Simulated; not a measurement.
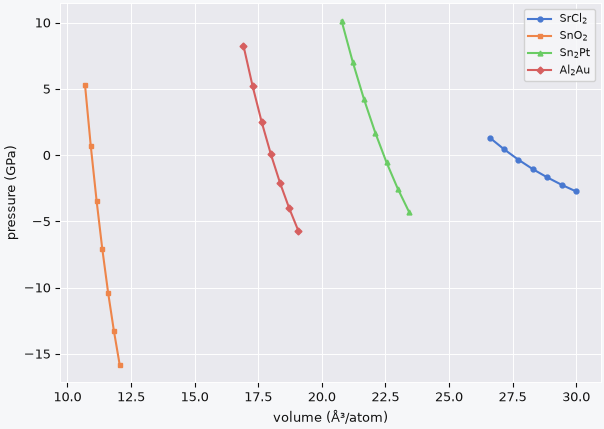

The picture above shows the pressure against volume, with one curve for each compound, for Al₂Au, Sn₂Pt, SnO₂ and SrCl₂ (all in space group Fm-3m (No. 225)).

Computed with an electronic-structure code: all-electron LAPW DFT, no spin polarisation; energies at scaled volumes of the given cell, shape and fractions fixed, counted from the fit's minimum, third-order Birch-Murnaghan fit. Level: PBEsol.

- occupations: Fermi–Dirac
- smearing width: 0.05 eV
- potentials: all electron LAPW, scalar relativistic

Settings that differ: SrCl2: k mesh 7×7×7; SnO2: k mesh 9×9×9; Sn2Pt: k mesh 7×7×7; Al2Au: k mesh 8×8×8.

> Order the curves by fitted equilibrium volume, smallest first.

SnO₂ 10.952, Al₂Au 18.006, Sn₂Pt 22.431, SrCl₂ 27.472 Å³/atom.

> Order the curves by fitted bulk modulus, smallest first.

SrCl₂ 38.0, Sn₂Pt 110.1, Al₂Au 114.0, SnO₂ 206.3 GPa.

> For SrCl₂: what does the pressure do across the range?

It falls from 1.32 GPa at volume 26.60 Å³/atom to −2.74 GPa at 30.00 Å³/atom, and changes sign near 27.48 Å³/atom.

> For SnO₂: what does the pressure do across the range?

It falls from 5.31 GPa at volume 10.69 Å³/atom to −15.83 GPa at 12.05 Å³/atom, and changes sign near 10.95 Å³/atom.

Caveats: spin-orbit coupling left out, heavy elements (Sn2Pt, Al2Au).

Run times: 4 timed runs behind this (PBEsol equation of state; inputs of 3 atoms) needed 23 s to 1.9 min of wall time each, on 2 threads of various AMD EPYC and Intel Xeon processors. The hosts were shared with other jobs. The program was a development build.
